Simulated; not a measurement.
System: AlAs, space group P6_3mc (No. 186).

Structure:
```xyz
4
Lattice="4.0024 0.0000 0.0000 -2.0012 3.4662 0.0000 0.0000 0.0000 6.5778" Properties=species:S:1:pos:R:3 pbc="T T T"
As    2.0012    1.1554    5.7577
As    0.0000    2.3108    2.4688
Al    2.0012    1.1554    3.2934
Al    0.0000    2.3108    0.0045
```

Computed with an electronic-structure code: plane-wave DFT, no spin polarisation; energies at scaled volumes of the given cell, shape and fractions fixed, counted from the fit's minimum, third-order Birch-Murnaghan fit. Level: PBEsol.

```tsv
setting	value
k mesh	8×8×4
occupations	Fermi–Dirac
smearing width	0.05 eV
potentials	built-in PAW
wave cutoff	420 eV
density cutoff	1680 eV
```

Describe the result: the energy and pressure against volume. The volume takes the values 21.44, 21.90, 22.36, 22.81, 23.27, 23.73, 24.18 Å³/atom.

A third-order Birch–Murnaghan fit gives V0 = 22.84 Å³/atom, B0 = 72.2 GPa and B′ = 4.3. The energy is 21.30 meV/atom at volume 21.44 Å³/atom and 16.18 meV/atom at 24.18 Å³/atom; the lowest computed point is at volume 22.81 Å³/atom (0.00 meV/atom). The pressure falls from 5.18 GPa at volume 21.44 Å³/atom to −3.66 GPa at 24.18 Å³/atom, and changes sign near 22.84 Å³/atom.

| volume (Å³/atom) | energy (meV/atom) | pressure (GPa) |
| --- | --- | --- |
| 21.44 | 21.30 | 5.18 |
| 21.90 | 9.27 | 3.30 |
| 22.36 | 2.34 | 1.60 |
| 22.81 | 0.00 | 0.07 |
| 23.27 | 1.80 | −1.31 |
| 23.73 | 7.32 | −2.55 |
| 24.18 | 16.18 | −3.66 |

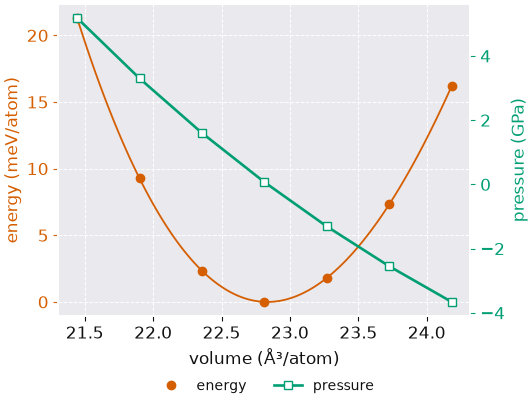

Keep in mind: the atomic fractions, and in a volume scan the shape, are frozen while scaling, which makes layered, chain and framework solids too stiff.

A run of the PBEsol equation of state behind this (4 atoms in its input) took 21 s of wall time on one thread of Intel Xeon at 2.3 GHz. The host was shared with other jobs. The program was a development build.
